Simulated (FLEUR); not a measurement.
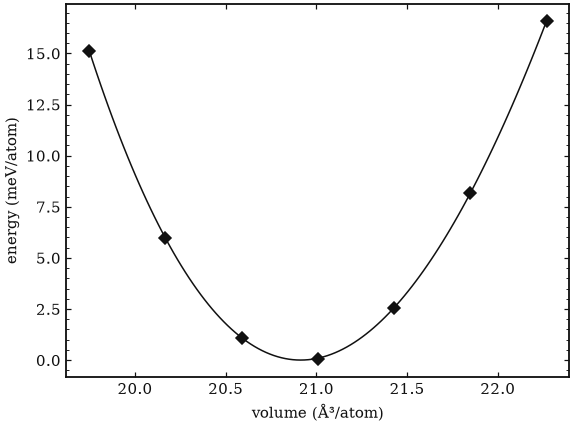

The plot gives the computed energy against volume.

Method: all-electron LAPW DFT, no spin polarisation; energies at scaled volumes of the given cell, shape and fractions fixed, counted from the fit's minimum, third-order Birch-Murnaghan fit (FLEUR MaX-R8.1 (later development tree)). Level: PBE.

### For which of these solids was it computed?
A. Bi, R-3m (No. 166)
B. Ba₂N, R-3m (No. 166)
C. BaO, P6_3/mmc (No. 194)

C, BaO: energy from 0.08 meV/atom to 16.58 meV/atom, V0 20.91 Å³/atom, B0 67.5 GPa. The others give: Ba₂N, energy from 0.00 meV/atom to 12.58 meV/atom, V0 34.99 Å³/atom, B0 30.4 GPa; Bi, energy from 0.13 meV/atom to 61.89 meV/atom, V0 36.66 Å³/atom, B0 44.1 GPa.

For Ba₂N, limits of the calculation: the atomic fractions, and in a volume scan the shape, are frozen while scaling, which makes layered, chain and framework solids too stiff.

For BaO, limits of the calculation: the atomic fractions, and in a volume scan the shape, are frozen while scaling, which makes layered, chain and framework solids too stiff.

For Bi, limits of the calculation: spin-orbit coupling left out, heavy elements; the atomic fractions, and in a volume scan the shape, are frozen while scaling, which makes layered, chain and framework solids too stiff.
